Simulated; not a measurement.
A structure file:

```cif
data_structure
_symmetry_space_group_name_H-M 'R 3 m :H'
_symmetry_Int_Tables_number 160
_cell_length_a 3.8164
_cell_length_b 3.8164
_cell_length_c 19.0291
_cell_angle_alpha 90.000
_cell_angle_beta 90.000
_cell_angle_gamma 120.000
_cell_volume 240.02
loop_
_atom_site_label
_atom_site_type_symbol
_atom_site_symmetry_multiplicity
_atom_site_Wyckoff_symbol
_atom_site_fract_x
_atom_site_fract_y
_atom_site_fract_z
_atom_site_occupancy
In1 In 3 a 0.33333 0.66667 0.04459 1
Ga1 Ga 3 a 0.66667 0.33333 0.20701 1
As1 As 3 a 0.66667 0.33333 0.32611 1
As2 As 3 a 0.33333 0.66667 0.17229 1
```

**Give a crystallographic description of this input.**

The material is InGaAs$_{2}$. The symmetry is that of R3m (No. 160), on a rhombohedral (trigonal R) lattice. Content of the cell: 3 In, 3 Ga, 6 As (Z = 3). Each In atom has four As in a distorted tetrahedral arrangement at 2.41 to 2.43 Å around it. Each Ga has four As in a tetrahedral arrangement at 2.27 to 2.30 Å. As takes two kinds of site: 3a with three In and one Ga in a distorted tetrahedral arrangement (2.41 Å to In, 2.27 Å to Ga); 3a with three Ga and one In in a tetrahedral arrangement (2.30 Å to Ga, 2.43 Å to In). The bonds build a three-dimensional framework.

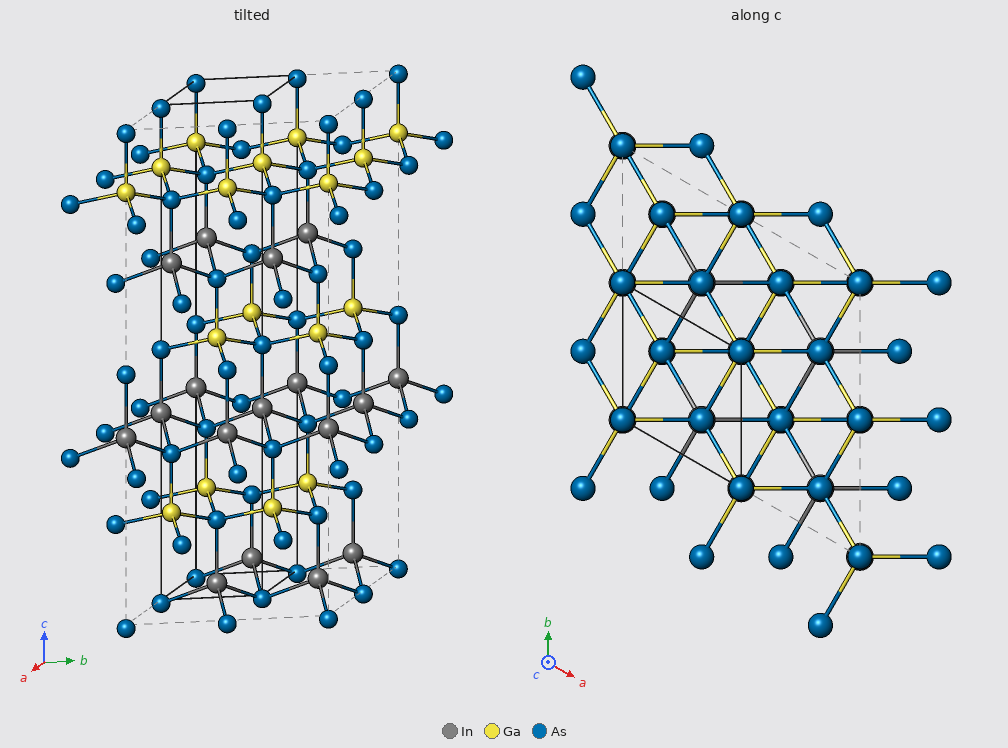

Crystal structure, ball-and-stick style, seen slightly off an axis and along the c axis. The structure is repeated 2×2×1 times; solid lines mark one conventional unit cell. A few atoms beyond the faces are included. Colours: indium grey, gallium yellow, arsenic blue.

The structure was taken from a structure listed in the Materials Project. Earlier steps of the study may have refined or changed the cell and positions. The program was used for an electronic-structure calculation on it.

At this level of theory the cell isn't at rest (compressed, at 25 GPa), so its distances can differ from those at equilibrium, the more so the softer the solid.

Timing: the run behind this (4 atoms in its input, 2 SCF iterations) took 19 s on one thread of AMD EPYC 9R45 (Zen 5), with a peak memory of 0.7 GiB. Command: `dft run input.yaml --threads 1 --pin off --max-ram 2560MiB --backend cpu --events-out ev --progress --plain --runs-dir out`. The host was shared with other jobs. The program was a development build.
